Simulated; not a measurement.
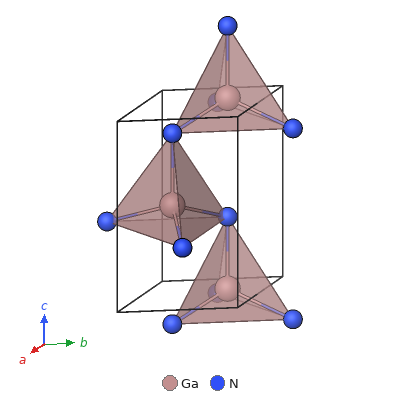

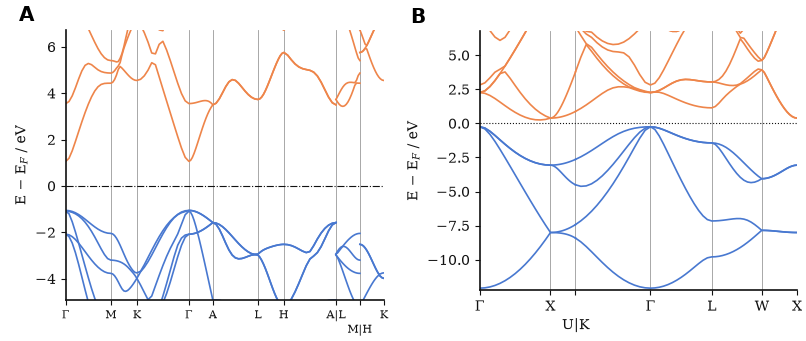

The first picture shows a structure, the second two computed band structures of different materials (energies from the Fermi level, put mid-gap where there is a gap). The structure was calculated with DFT r2SCAN, scalar-relativistic, plane waves, PAW, no spin polarisation.

**Which plot belongs to the structure shown?**

A. The structure is GaN, space group P6_3mc, 4 atoms in the cell, and the calculation gives a gap of 2.1 eV. The other plot: B is Si, space group Fd-3m, 2 atoms in the cell (PBEsol, gap 0.5 eV).

Run times: of two timed runs behind this, the shorter needed 23 s of wall time and the longer 86 s, on one thread of Arm Neoverse V2 or Intel Xeon Platinum 8375C (Ice Lake). Shared hosts; development build.
